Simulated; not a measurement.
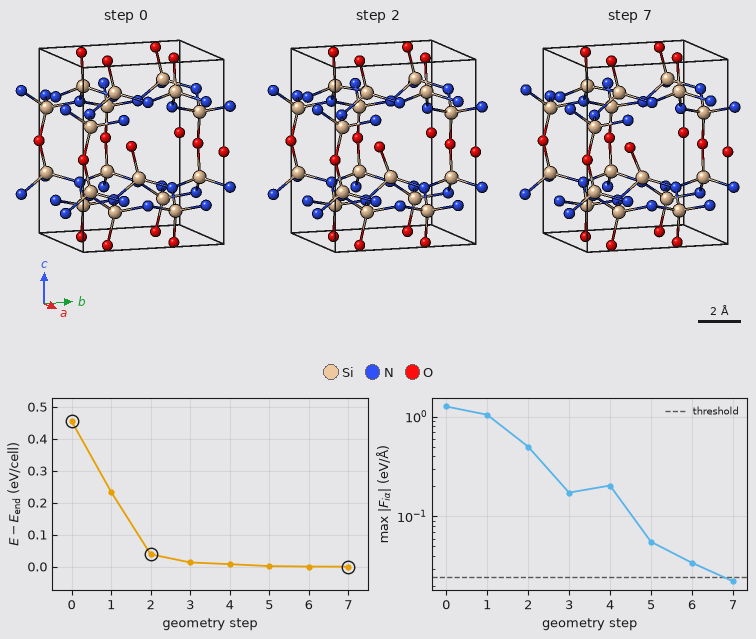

Frames of a relaxation of a defect cell of composition Si15N16O8, marked on the history of the run. The picture is a ball-and-stick view of the cell of the calculation (origin shifted), seen slightly off an axis.

Case: Si vacancy (site b), charge +0, atoms relaxed at the host's cell.

The calculation used an electronic-structure code, DFT PBE, scalar-relativistic, plane waves, PAW. Settings: plane-wave cutoff 420 eV; k-point mesh 2 × 2 × 2; occupations gaussian; smearing width 0.01 eV; mesh shifted by (0.5, 0.5, 0.5); collinear spin; atoms relaxed in a fixed cell; force threshold 0.025 eV/Å; at most 45 steps.

What happens along the run?

After 7 geometry steps the energy has fallen by 0.456 eV per cell of the calculation. Largest force component: 1.3 eV/Å at the start, 0.022 eV/Å at the end. An O atom moves most: 0.28 Å roughly along [−1 −3 −1]. By element the largest moves are O 0.28 Å, N 0.26 Å, Si 0.07 Å. The lattice vectors keep their values. Near-neighbour distances that change, for instance: N–Si 1.738 → 1.689 Å, N–Si 1.734 → 1.764 Å, N–Si 1.738 → 1.713 Å, O–Si 1.639 → 1.622 Å. Among the angles between lasting bonds that change: Si–N–Si 123.6° → 137.3°, N–Si–N 111.8° → 103.0°, N–Si–N 107.6° → 99.5°. From step 0 to 2: an N atom moves most (0.25 Å), energy −0.417 eV per cell of the calculation. From step 2 to 7: an O atom moves most (0.13 Å), energy −38.8 meV per cell of the calculation.

Limits of the set-up: the periodic images lie only 7.4 Å apart, so the values are limited by the cell's size.

The PBE relaxation behind this (39 atoms in its input) needed 5 min on 4 threads of Arm Neoverse V1, with a peak memory of 1.6 GiB. Launch command: `dft run input.yaml --threads 4 --pin off --max-ram 10240MiB --backend cpu --events-out ev --progress --plain --runs-dir out`. The machine was shared, so the time is rough. The program was a development build.
